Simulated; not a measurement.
Input

```
crystal:
  lattice:
    - [3.031, 0.0, 0.0]
    - [-1.5155, 2.6249229989, 0.0]
    - [0.0, 0.0, 3.2377]
  atoms:
    - { symbol: Ti, position: [0.6666666667, 0.3333333333, 0.0] }
    - { symbol: O, position: [0.0, 0.0, 0.5] }
hamiltonian:
  xc: pbesol
  pseudopotentials: { kind: paw }
kpoints:
  mp_grid: { grid: [10, 10, 8] }
scf:
  occupations: { method: fermi_dirac, width: 0.05 }
output:
  forces: true
  stress: true
  eigenvalues: true
  write_density: true
  write_potential: true
  elf: true
  volumetric_format: npy
```

Run with:

```sh
dft run input.yaml --threads 2 --pin off --max-ram 5632MiB --backend cpu --events-out ev --progress --plain --runs-dir out
```

Below, planes, directions and counts refer to the conventional cell (a = 3.03 Å, b = 3.03 Å, c = 3.24 Å, α = 90.00°, β = 90.00°, γ = 120.00°).

Space group P-6m2; computed pressure about −40 GPa in this cell.

All numbers below come from an electronic-structure code, Kohn-Sham DFT of a periodic cell, PBEsol, built-in PAW.

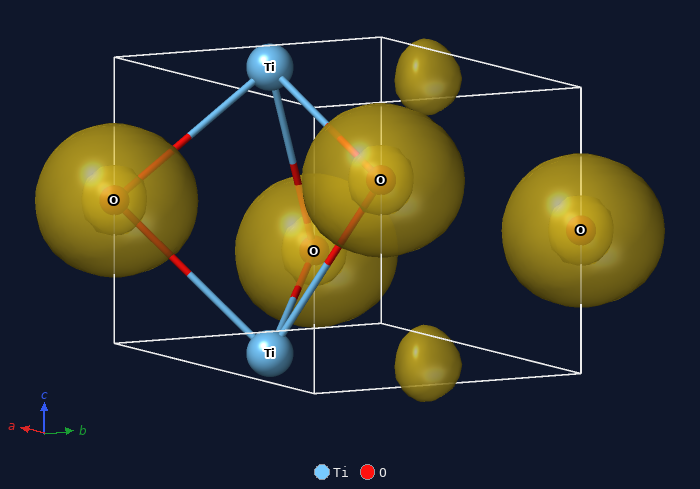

TiO. Isosurface of the ELF at 0.7 (yellow), seen at an oblique angle. Only the valence region is drawn (cores and ρ < 0.01 e/Å³ removed). Sticks mark near contacts.

In a PAW calculation such maps are meaningful between the atoms, not at the nuclei.

Where are the electrons localised?

Answer. The ELF exceeds this value in one region wrapped around O (its valence shell) and one pocket between the atoms, centred on no nucleus (multi-centre or interstitial), counted in one cell of 2 atoms. Regions shared between cells count once. Along the contacts the grid gives the following. Ti–O (2.38 Å): the ELF peaks at about 0.85 in the valence shell of O, 0.6 Å from its nucleus, and is about 0.10 at the midpoint: no localised pair shows between them.
